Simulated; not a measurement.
System: Ni₃Ge, space group Pm-3m (No. 221).

The given structure:
```
CELL_PARAMETERS angstrom
3.58043 0.00000 0.00000
0.00000 3.58043 0.00000
0.00000 0.00000 3.58043
ATOMIC_POSITIONS crystal
Ni 0.50000 0.00000 0.50000
Ni 0.00000 0.50000 0.50000
Ni 0.50000 0.50000 0.00000
Ge 0.00000 0.00000 0.00000
```

Calculation: mode Grüneisen parameters, minus d ln(frequency) over d ln(volume), from cells at 0.98 and 1.02 times the rest volume with shape and atoms relaxed, modes matched by rank; plane waves with PAW datasets, Γ-centred k mesh. Level: PBE, no spin polarisation.

```
       setting            value
   wave cutoff           420 eV
        k mesh         12×12×12
   occupations      Fermi–Dirac
smearing width          0.15 eV
 phonon method  linear response
        q mesh            1×1×1
```

Describe the result: the mode Grüneisen parameters against frequency.

They run from 2.26 to 2.48; none is negative, so every mode shown stiffens under compression.

```
     at  frequency (cm⁻¹)     γ
(0 0 0)             161.0  2.47
(0 0 0)             161.0  2.47
(0 0 0)             161.0  2.47
(0 0 0)             180.4  2.48
(0 0 0)             180.4  2.48
(0 0 0)             180.4  2.48
(0 0 0)             278.4  2.26
(0 0 0)             278.4  2.26
(0 0 0)             278.4  2.26
```

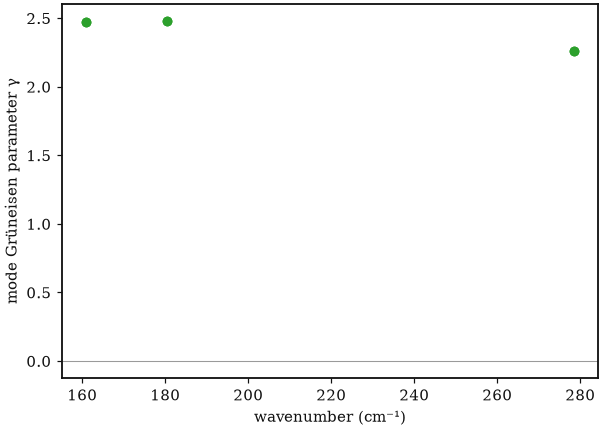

Keep in mind: metal sensitive to the k mesh; no spin polarisation, a magnetic state may lie lower.

Wall times: PBE single point (2 runs, 4 atoms), 3.5 to 4.3 s each; PBE cell relaxation (4 atoms), 16 s; PBE phonon run (3 runs), 2.3 to 2.6 min each. They ran on 2 threads of Arm Neoverse V2. Launch command: `dft run input.yaml --threads 2 --pin off --max-ram 7168MiB --backend cpu --events-out ev --progress --plain --runs-dir out`. The times give a sense of scale, and aren't a controlled comparison. The hosts were shared, so the times are rough. The program was a development build.
